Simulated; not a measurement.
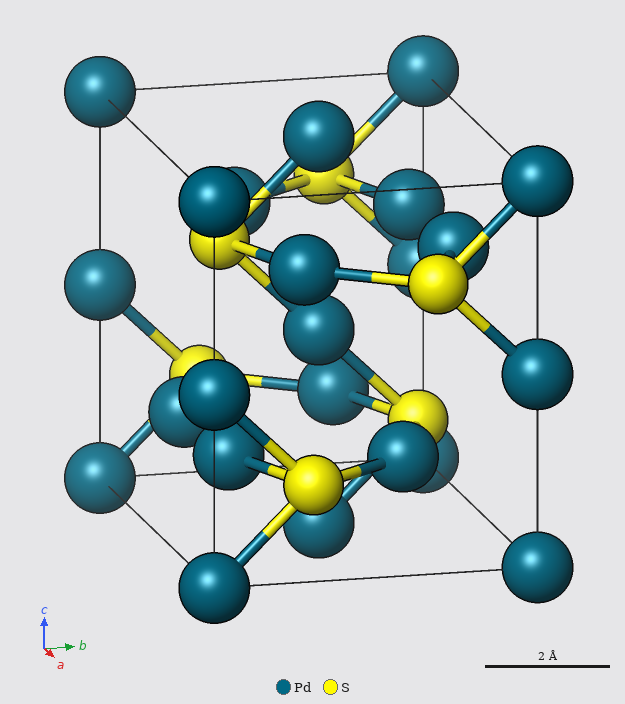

Crystal structure, ball-and-stick style, seen slightly off an axis. One conventional unit cell is framed, with atoms on its boundary repeated. Cell: a = 7.41 Å, b = 5.39 Å, c = 6.44 Å, α = 90.00°, β = 90.00°, γ = 90.00°.

The cell started as a structure listed in the Materials Project. Earlier steps of the study may have refined or changed the cell and positions. The program was used for an electronic-structure calculation on it.

### What structure is drawn here?

The compound is Pd$_{3}$S. The structure has Cmcm (No. 63) symmetry and a base-centred orthorhombic lattice. Counting shared atoms by their share gives 12 Pd, 4 S, or 16 atoms. The neighbours of Pd are two S at about 2.3 to 2.4 Å. S bonds to six Pd at about 2.3 to 2.4 Å. Some metal-metal contacts may not be counted. The bonds build a three-dimensional framework.

The numbers come from an electronic-structure code, DFT PBE, scalar-relativistic, plane waves, PAW, using a cutoff energy of 420 eV, k-points about 0.16 Å⁻¹ apart, Gaussian smearing of 0.1 eV, no spin polarisation.

### Is the electronic structure metallic or gapped?

No gap: in this calculation bands cross the Fermi level.

### List the Bader charges.

Pd +0.11 e; S -0.33 e.

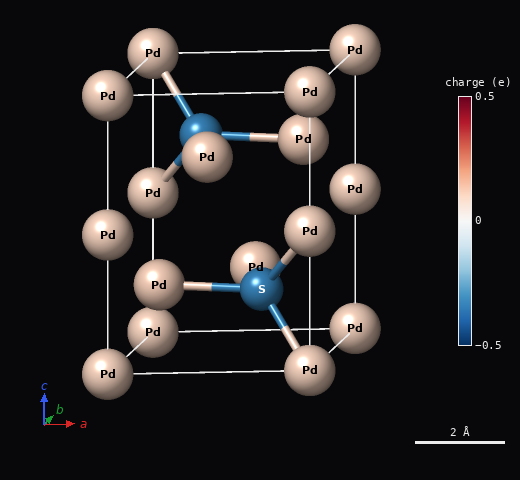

The atoms coloured by those charges. The run's cell of 8 atoms is drawn, so axes and origin can differ from the first picture.

### Can this geometry be taken as optimised?

Yes. All forces vanish to within 0.01 eV/Å. The pressure is 0.0 GPa, close to zero.

The PBE single point behind this (8 atoms in its input) needed 5.8 min of wall time on one thread of Intel Xeon Platinum 8259CL (Skylake/Cascade Lake), with a peak memory of 1.5 GiB. Command: `dft run input.yaml --threads 1 --pin off --max-ram 2560MiB --backend cpu --events-out ev --progress --plain --runs-dir out`. The host was shared, and the program was a development build.
